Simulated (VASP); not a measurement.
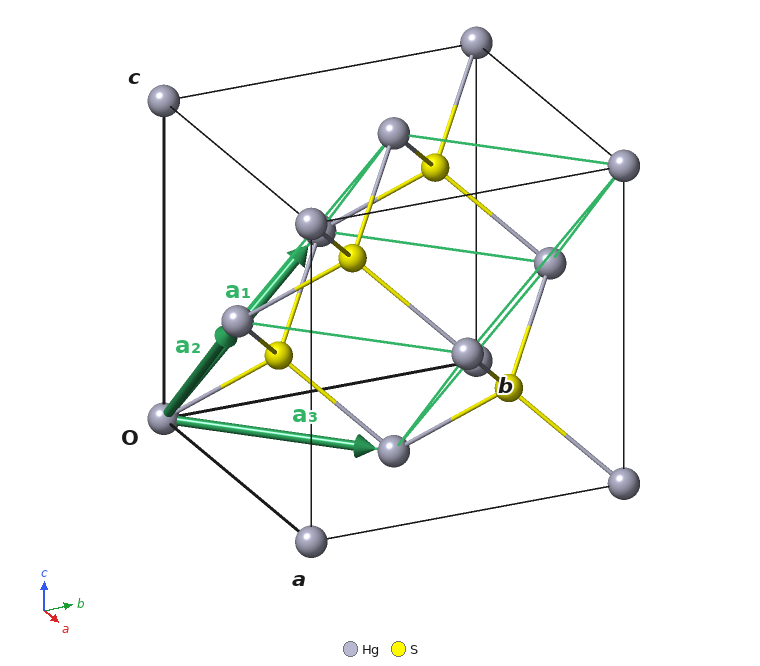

Crystal: HgS, the end point of a relaxation with VASP Kohn-Sham DFT of a periodic cell, PBEsol with D3, VASP PAW PBE potentials, recommended (VASP 6.6.1). The conventional cell (thin) and a primitive cell (coloured, vectors a₁, a₂, a₃). The drawing is computed from the coordinates (standard cell, symmetry found to 0.002 Å).

a = 5.821 Å, b = 5.821 Å, c = 5.821 Å, α = 90.00°, β = 90.00°, γ = 90.00°.

**What is the centring, and how are the primitive vectors built?**

F, face-centred cubic, with lattice points at (0, 0, 0), (1/2, 1/2, 0), (1/2, 0, 1/2), (0, 1/2, 1/2). a₁ = 1/2 b + 1/2 c; a₂ = 1/2 a + 1/2 c; a₃ = 1/2 a + 1/2 b.

**Give the primitive cell's size and content.**

Edges 4.116, 4.116, 4.116 Å; angles 60.00°, 60.00°, 60.00°; volume 49.32 Å³, 1/4 of the conventional cell; 2 of its 8 atoms.

The PBEsol+D3 cell relaxation behind this (2 atoms in its input) took 27 s on one MPI rank of Intel Xeon Platinum 8488C (Sapphire Rapids). Launch command: `mpirun -np 1 vasp_std > vasp.out`. The host was shared with other jobs.
